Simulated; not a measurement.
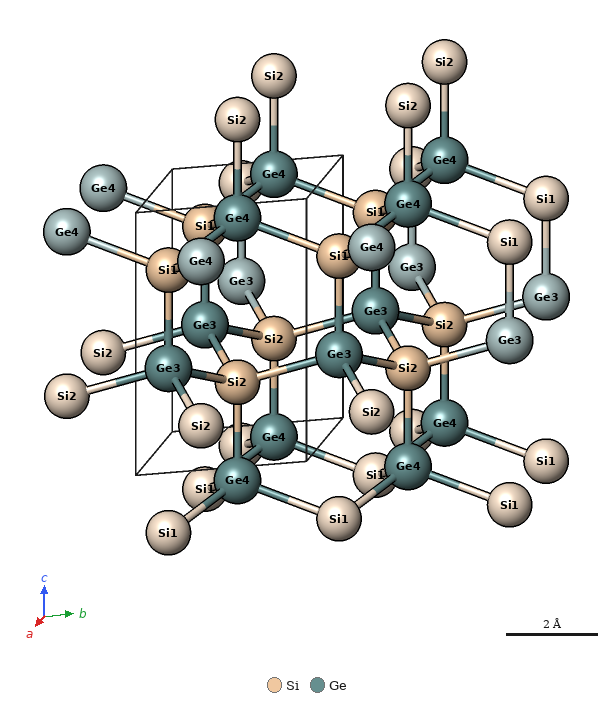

Fig. 1: The structure as given in the input (ball-and-stick view of the cell of the calculation, repeated 2 × 2 × 1, seen slightly off an axis; neighbours outside the cell are drawn fainter; atoms are numbered from 1 in the order of the input). Near neighbours in the crystal (not all of them lie inside the picture): Si has 4 Ge at 2.25 to 2.42 Å; Ge has 4 Si at 2.25 to 2.42 Å.

**Mending a single-point calculation on GeSi**

System: GeSi (P6₃mc, 4 atoms in the cell, total charge −6).
Method of run A: DFT, LDA, plane waves, PAW, PAW set soft_1, no spin polarisation.

The structure derives from a Materials Project entry. Some settings of this run were made unusual or wrong on purpose. Text and figures count atoms from 1; the logs count them from 0 in places.

### Input file, run A
```yaml
crystal:
  lattice:
    - [3.9886300431, 0.0, 0.0]
    - [-1.9943150216, 3.4542549436, 0.0]
    - [0.0, 0.0, 6.0184438721]
  atoms:
    - { symbol: Si, position: [0.6666666667, 0.3333333333, 0.8745031008] }
    - { symbol: Si, position: [0.3333333333, 0.6666666667, 0.3745031008] }
    - { symbol: Ge, position: [0.6666666667, 0.3333333333, 0.5004958992] }
    - { symbol: Ge, position: [0.3333333333, 0.6666666667, 0.0004958992] }
basis:
  ecutwfc: 420
kpoints:
  mp_grid: { grid: [12, 12, 6] }
hamiltonian:
  xc: lda
  pseudopotentials: { kind: paw, paw: { folder: soft_1 } }
scf:
  occupations: { method: gaussian, width: 0.03 }
  max_iter: 80
output:
  forces: true
  eigenvalues: true
  stress: true
total_charge: -6
```

Command:
```bash
dft run input.yaml --threads 1 --pin off --max-ram 2048MiB --backend cpu --events-out ev --progress --plain --runs-dir out
```

Hardware: 1 thread of Arm Neoverse N1, 98 GiB of memory available, shared host.

### Output, shortened to warnings, some set-up lines, iterations and results (run A)
```
Warning: [file] the record states the generating functional pbe (its physics header spells it `PBE`), which answers neither for hamiltonian.xc's functional nor for the lda family's — results may be inconsistent (PPs are generated against a specific XC)
Warning: [file] the record states the generating functional pbe (its physics header spells it `PBE`), which answers neither for hamiltonian.xc's functional nor for the lda family's — results may be inconsistent (PPs are generated against a specific XC)
Basis set: ecut = 420 eV, 1641 PW (Γ)
Symmetry: 12 space group operations
k-points: 76 of 864 (time reversal used)
Initial density: superposition of atomic densities (chi_scale 0.1, normalization cell, long waves kept (reshape's long-wave potential 0.00 eV rms))
[...]
SCF iter   1: F=—  HF=-9802.586083 eV  |F-HF|=—  |Δ(HF+E_count)|=         —  Δρ=2.12e0  dr2=2.60e3  ethr=3.10e-3  ⟨swp⟩=11.2  Hψ=13859  notcnv=0
SCF iter   2: F=—  HF=-9608.580198 eV  |F-HF|=—  |Δ(HF+E_count)|=    1.94e2  Δρ=1.54e-1  dr2=2.89e1  ethr=3.10e-3  ⟨swp⟩=5.1  Hψ=11198  notcnv=0  defer=59
SCF iter   3: F=—  HF=-9600.517309 eV  |F-HF|=—  |Δ(HF+E_count)|=    8.06e0  Δρ=1.44e-1  dr2=2.19e1  ethr=3.10e-3  ⟨swp⟩=3.5  Hψ=6453  notcnv=0  defer=57
SCF iter   4: F=—  HF=-9597.523622 eV  |F-HF|=—  |Δ(HF+E_count)|=    2.99e0  Δρ=9.70e-2  dr2=9.46e0  ethr=3.10e-3  ⟨swp⟩=4.1  Hψ=4615  notcnv=0  defer=58
SCF iter   5: F=—  HF=-9593.359318 eV  |F-HF|=—  |Δ(HF+E_count)|=    4.16e0  Δρ=5.77e-2  dr2=2.07e0  ethr=3.10e-3  ⟨swp⟩=4.6  Hψ=4744  notcnv=0  defer=55
SCF iter   6: F=—  HF=-9593.382723 eV  |F-HF|=—  |Δ(HF+E_count)|=   2.34e-2  Δρ=4.87e-2  dr2=1.37e0  ethr=3.10e-3  ⟨swp⟩=1.4  Hψ=2277  notcnv=0  defer=50
SCF iter   7: F=—  HF=-9593.066595 eV  |F-HF|=—  |Δ(HF+E_count)|=   3.16e-1  Δρ=3.43e-2  dr2=6.18e-1  ethr=3.10e-3  ⟨swp⟩=2.5  Hψ=2360  notcnv=0  defer=50
SCF iter   8: F=—  HF=-9592.930878 eV  |F-HF|=—  |Δ(HF+E_count)|=   1.36e-1  Δρ=2.13e-2  dr2=2.35e-1  ethr=1.47e-3  ⟨swp⟩=3.1  Hψ=3652  notcnv=0  defer=52
SCF iter   9: F=—  HF=-9592.870805 eV  |F-HF|=—  |Δ(HF+E_count)|=   6.01e-2  Δρ=1.11e-2  dr2=6.93e-2  ethr=5.59e-4  ⟨swp⟩=3.5  Hψ=3506  notcnv=0  defer=53
SCF iter  10: F=—  HF=-9592.842512 eV  |F-HF|=—  |Δ(HF+E_count)|=   2.83e-2  Δρ=2.81e-4  dr2=5.70e-5  ethr=1.65e-4  ⟨swp⟩=3.6  Hψ=4275  notcnv=0  defer=52
SCF iter  11: F=—  HF=-9592.842525 eV  |F-HF|=—  |Δ(HF+E_count)|=   1.30e-5  Δρ=4.05e-5  dr2=1.89e-6  ethr=1.36e-7  ⟨swp⟩=3.3  Hψ=4282  notcnv=0  defer=52
SCF iter  12: F=—  HF=-9592.842524 eV  |F-HF|=—  |Δ(HF+E_count)|=   3.20e-7  Δρ=1.08e-5  dr2=8.22e-8  ethr=2.38e-10  ⟨swp⟩=10.2  Hψ=12483  notcnv=0
SCF iter  13: F=-9592.842524 eV  HF=-9592.842524 eV  |F-HF|=3.37e-8  |Δ(HF+E_count)|=   4.43e-8  Δρ=3.56e-6  dr2=1.49e-8  ethr=1.96e-10  ⟨swp⟩=4.1  Hψ=7054  notcnv=0
SCF 1 converged in 13 iterations: F = -9592.842524 eV  dr2 = 1.49e-8
SCF converged after 13 iterations
Free energy (F): -9592.842524 eV
Harris-Foulkes:  -9592.842524 eV  (|F-HF|=3.37e-8)
Internal energy: -9592.841123 eV  (E = F + TS)
E sigma→0 (E₀):  -9592.841824 eV
Entropy (-TS):   -0.001402 eV (-0.350 meV/atom)
Fermi energy:    10.107451 eV
--- Per-component energies (eV) ---
  E_band       = -267.108369
  E_kinetic    = 355.273312
  E_local      = -4820.896679  (includes V_loc(G=0)·N_el)
  E_nonlocal   = 505.495554
  E_hartree    = 2296.563412
  E_xc         = -320.557478
  E_vxc        = -311.398621  (∫ρ·V_xc dr)
  E_paw        = -4837.532131  (= ΣΔE_a)
  E_vpaw       = -588.716646  (= ΣTr[D̂ρ^β])
  E_aug_tail   = 0.000097  (compensation charges beyond the density's cutoff)
  E_ewald      = -2775.172525
  E_core_change = 3.985315  (= ΣΔE_core)
  E_smearing   = -0.001402  (= −TS)
  E_closure    = -0.000000  (closes the sum)
  E_deformation_potential = -82.652868  (in the stress; not in F)
  Σ components = -9592.842524   (vs F -9592.842524, Δ=0.00e0)
--- Forces (eV/Å), atoms counted from 1 ---
  atom   1  Si    -0.00000000    -0.00000000     0.71581775
  atom   2  Si     0.00000000     0.00000000     0.71581775
  atom   3  Ge     0.00000000    -0.00000000    -0.71581255
  atom   4  Ge     0.00000000     0.00000000    -0.71581255
  max |Σ_I F_I| component: 1.04e-5 eV/Å
--- Stress (GPa, compression-positive) ---
       -8.959548      -0.000000      -0.000000
       -0.000000      -8.959548       0.000000
        0.000000      -0.000000     -11.433815
  P = ⅓ Tr σ = -9.7843 GPa (-97.843 kbar)
```

Q: What should be changed in this input?

A: The input was spoiled on purpose: a charge that the system can't hold (`total_charge`). So large a charge makes the cell unphysical, and its energy depends on the uniform background. The program still converged; that alone doesn't make its numbers results for the intended system. Warnings of the run: the PAW datasets were made with another functional.

A run of the same system that converges differs from this input as follows (lines with − go, lines with + come):
```diff
-  max_iter: 80
-total_charge: -6
```

### Output, shortened to warnings, some set-up lines, iterations and results (run B)
```
Warning: [file] the record states the generating functional pbe (its physics header spells it `PBE`), which answers neither for hamiltonian.xc's functional nor for the lda family's — results may be inconsistent (PPs are generated against a specific XC)
Warning: [file] the record states the generating functional pbe (its physics header spells it `PBE`), which answers neither for hamiltonian.xc's functional nor for the lda family's — results may be inconsistent (PPs are generated against a specific XC)
Basis set: ecut = 420 eV, 1641 PW (Γ)
Symmetry: 12 space group operations
k-points: 76 of 864 (time reversal used)
Initial density: superposition of atomic densities (chi_scale 0.1, normalization cell, long waves kept (reshape's long-wave potential 0.00 eV rms))
[...]
SCF iter   1: F=—  HF=-9648.751608 eV  |F-HF|=—  |Δ(HF+E_count)|=         —  Δρ=4.24e-2  dr2=1.40e0  ethr=3.10e-3  ⟨swp⟩=7.0  Hψ=8953  notcnv=0
SCF iter   2: F=—  HF=-9648.455857 eV  |F-HF|=—  |Δ(HF+E_count)|=   2.96e-1  Δρ=2.34e-2  dr2=4.38e-1  ethr=3.10e-3  ⟨swp⟩=2.0  Hψ=2549  notcnv=0
SCF iter   3: F=—  HF=-9648.330182 eV  |F-HF|=—  |Δ(HF+E_count)|=   1.26e-1  Δρ=1.97e-3  dr2=3.93e-3  ethr=1.22e-3  ⟨swp⟩=2.4  Hψ=2639  notcnv=0
SCF iter   4: F=—  HF=-9648.328532 eV  |F-HF|=—  |Δ(HF+E_count)|=   1.65e-3  Δρ=1.16e-3  dr2=9.81e-4  ethr=1.09e-5  ⟨swp⟩=2.0  Hψ=3354  notcnv=0
SCF iter   5: F=—  HF=-9648.328515 eV  |F-HF|=—  |Δ(HF+E_count)|=   1.65e-5  Δρ=3.70e-4  dr2=1.51e-4  ethr=2.73e-6  ⟨swp⟩=2.0  Hψ=2441  notcnv=0
SCF iter   6: F=—  HF=-9648.328561 eV  |F-HF|=—  |Δ(HF+E_count)|=   4.51e-5  Δρ=7.73e-5  dr2=7.43e-6  ethr=4.20e-7  ⟨swp⟩=2.1  Hψ=2030  notcnv=0
SCF iter   7: F=—  HF=-9648.328565 eV  |F-HF|=—  |Δ(HF+E_count)|=   4.01e-6  Δρ=1.14e-5  dr2=1.18e-7  ethr=2.07e-8  ⟨swp⟩=2.0  Hψ=2254  notcnv=0
SCF iter   8: F=-9648.328565 eV  HF=-9648.328565 eV  |F-HF|=5.66e-10  |Δ(HF+E_count)|=   1.09e-7  Δρ=1.53e-6  dr2=2.03e-9  ethr=2.78e-10  ⟨swp⟩=5.1  Hψ=6747  notcnv=0
SCF 1 converged in 8 iterations: F = -9648.328565 eV  dr2 = 2.03e-9
SCF converged after 8 iterations
Free energy (F): -9648.328565 eV
Harris-Foulkes:  -9648.328565 eV  (|F-HF|=5.66e-10)
Internal energy: -9648.328397 eV  (E = F + TS)
E sigma→0 (E₀):  -9648.328481 eV
Entropy (-TS):   -0.000168 eV (-0.042 meV/atom)
Fermi energy:    7.679644 eV
--- Per-component energies (eV) ---
  E_band       = -305.860976
  E_kinetic    = 269.932477
  E_local      = -4842.987345  (includes V_loc(G=0)·N_el)
  E_nonlocal   = 490.893571
  E_hartree    = 2300.820814
  E_xc         = -255.738957
  E_vxc        = -228.548103  (∫ρ·V_xc dr)
  E_paw        = -4840.061837  (= ΣΔE_a)
  E_vpaw       = -596.793729  (= ΣTr[D̂ρ^β])
  E_aug_tail   = 0.000091  (compensation charges beyond the density's cutoff)
  E_ewald      = -2775.172525
  E_core_change = 3.985315  (= ΣΔE_core)
  E_smearing   = -0.000168  (= −TS)
  E_closure    = -0.000000  (closes the sum)
  Σ components = -9648.328565   (vs F -9648.328565, Δ=0.00e0)
--- Forces (eV/Å), atoms counted from 1 ---
  atom   1  Si    -0.00000000     0.00000000     1.24535935
  atom   2  Si    -0.00000000    -0.00000000     1.24535935
  atom   3  Ge     0.00000000     0.00000000    -1.24535880
  atom   4  Ge     0.00000000    -0.00000000    -1.24535880
  max |Σ_I F_I| component: 1.10e-6 eV/Å
--- Stress (GPa, compression-positive) ---
       -5.971326      -0.000000       0.000000
       -0.000000      -5.971326       0.000000
        0.000000       0.000000      15.978164
  P = ⅓ Tr σ = 1.3452 GPa (13.452 kbar)
```

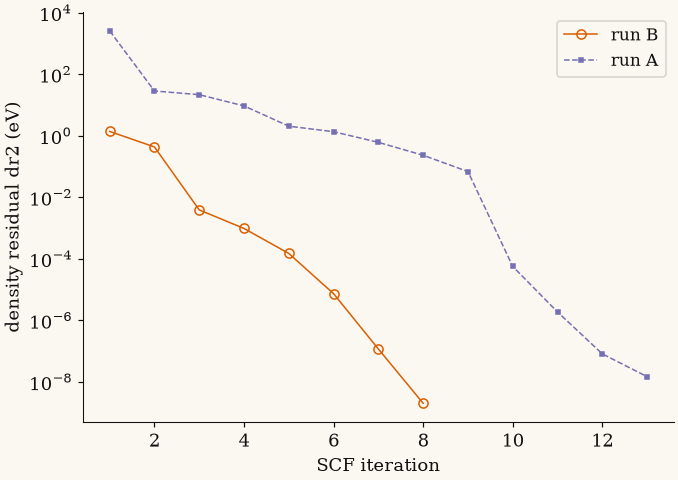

Fig. 2: Convergence of the two runs: density residual dr2 against the SCF iteration. Run B takes 8 iterations in all, and run A takes 13.

### The two runs side by side

| quantity | run A | run B |
| --- | --- | --- |
| outcome | converged | converged |
| free energy per atom (eV) | −2398.2106 | −2412.0821 |
| gap on the mesh (eV) | 0.00 | 0.00 |
| pressure (GPa) | −9.78 | 1.35 |
| largest force (eV/Å) | 0.716 | 1.245 |
| SCF iterations | 13 | 8 |
| irreducible k-points | 76 | 76 |
| plane waves at Γ | 1641 | 1641 |
| wall time (shared host) | 52 s | 23 s |

The total energies belong to different systems, so their difference says nothing on which is more stable or more accurate. The pressure goes from −9.78 to 1.35 GPa. The largest force goes from 0.716 to 1.245 eV/Å. A charged cell is computed with a uniform neutralising background, so its energy and pressure depend on the cell and aren't those of a real crystal. The SCF takes 8 iterations against 13. On the same kind of shared host run B took about 0.43 times as long.

Notes on run B: Warnings of the run: the PAW datasets were made with another functional.
